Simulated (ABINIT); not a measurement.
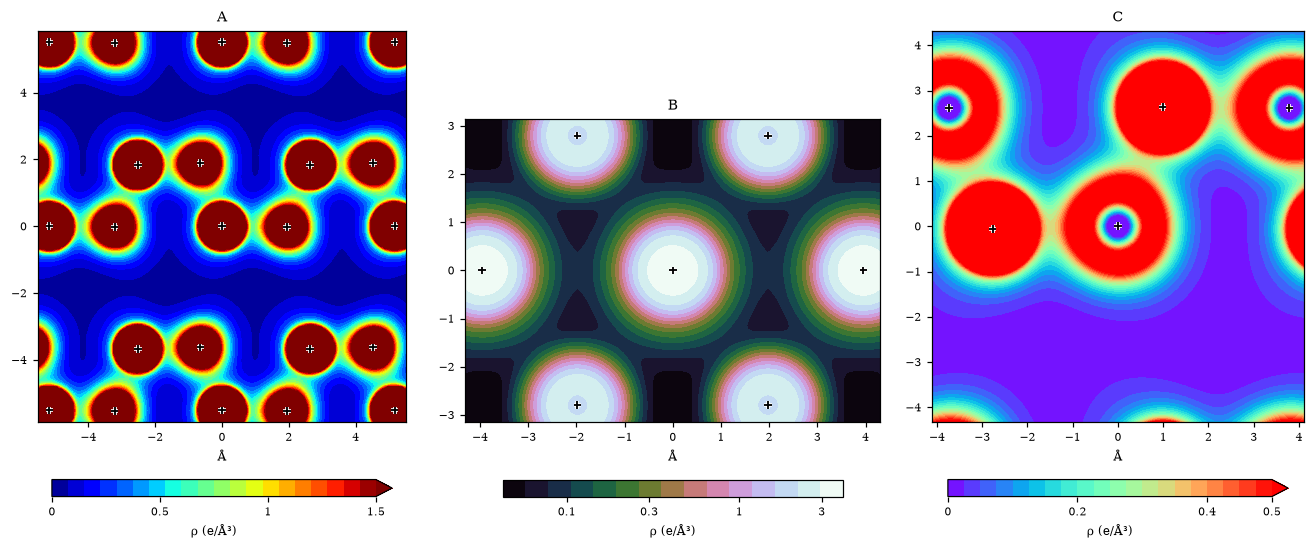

The valence charge density (pseudo) of 3 systems, each on a plane through atoms (crosses mark nuclei in the plane).

Computed with ABINIT 10.8.3, Kohn-Sham DFT of a periodic cell, PBE, JTH PAW PBE v2.0.

System 1: AgI, the (110) plane of the conventional cell. Space group P1; computed pressure about 2 GPa in this cell.

System 2: GaN, the (110) plane of the conventional cell. Space group P1; not relaxed (largest force 1.5 eV/Å); computed pressure about 8 GPa in this cell.

System 3: SrHg, the (101̄) plane of the conventional cell. Space group Pm-3m.

```cif
data_structure
_symmetry_space_group_name_H-M 'P 1'
_symmetry_Int_Tables_number 1
_cell_length_a 3.9550
_cell_length_b 3.9550
_cell_length_c 3.9550
_cell_angle_alpha 90.000
_cell_angle_beta 90.000
_cell_angle_gamma 90.000
_cell_volume 61.86
loop_
_atom_site_label
_atom_site_type_symbol
_atom_site_fract_x
_atom_site_fract_y
_atom_site_fract_z
_atom_site_occupancy
Hg1 Hg 0.00000 0.00000 0.00000 1
Sr1 Sr 0.50000 0.50000 0.50000 1
```

Question: Which map belongs to which system?

Answer: Panel A is system 2, GaN: the plane holds Ga and N. Ga–N (1.88 Å): the density is about 0.82 e/Å³ at the midpoint. Panel B is system 3, SrHg: the plane holds Hg and Sr. Sr–Hg (3.43 Å): ρ is about 0.1 e/Å³ halfway. Panel C is system 1, AgI: the plane holds I and Ag. Ag–I (2.77 Å): the density is about 0.35 e/Å³ at the midpoint.

Cost: 3 timed runs behind this (PBE single point; inputs of 2 to 4 atoms) needed 21 s to 9 min of wall time each, on one thread of Arm Neoverse V1. Launch command: `abinit run.abi > log 2>&1`. The hosts were shared, so the times are rough.
